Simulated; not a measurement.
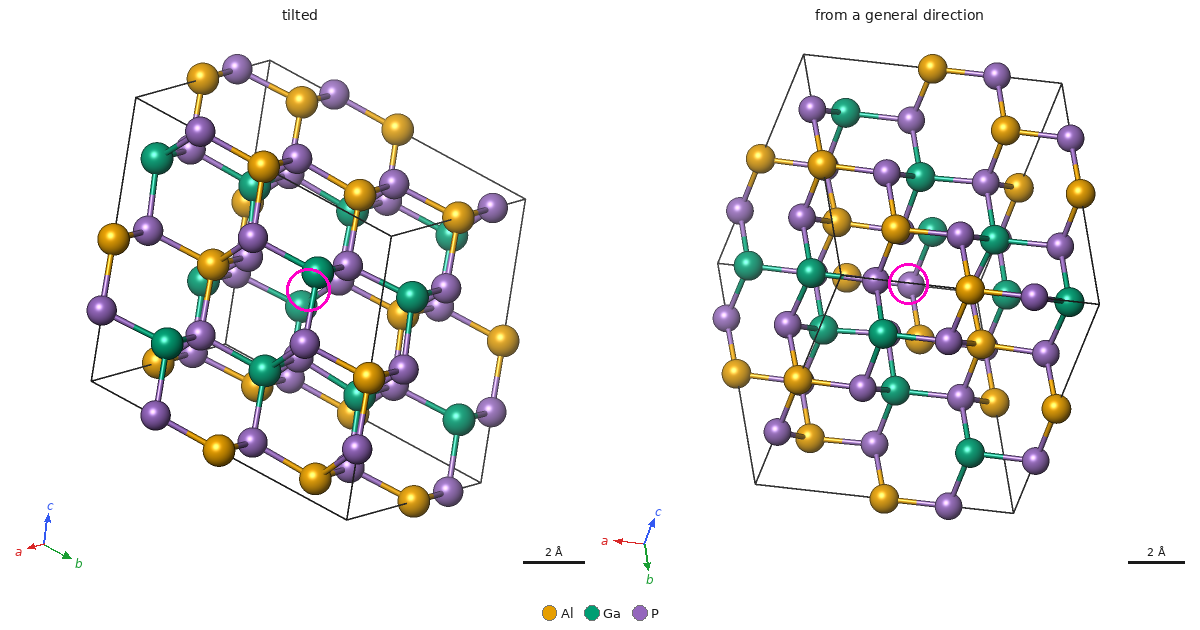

The image is a ball-and-stick drawing of a crystal, viewed slightly off an axis and from a general direction. Thin lines show the supercell, with boundary atoms drawn in all their periodic places. The host is AlGaP₂, in a cell of 32 sites, and the cell carries a charge of -1. A ring marks the defect's site.

### What has been changed against the perfect crystal?

An aluminium vacancy. Around the empty site lie four P at about 2.3 Å.

Calculation details: DFT PBE, scalar-relativistic, plane waves, PAW; wavefunction cutoff 420 eV, a 1×1×1 grid in reciprocal space, Gaussian smearing of 0.01 eV, collinear spins.

### Is a magnetic moment found?

Yes, 2.0 μB in the cell.

The atoms were relaxed in the host's cell with DFT PBE, scalar-relativistic, plane waves, PAW.

Time and hardware: the PBE relaxation behind this (31 atoms in its input) needed 2.1 min of wall time on 4 threads of AMD EPYC (Zen 3), with a peak memory of 0.96 GiB. The machine was shared, and the program was a development build.
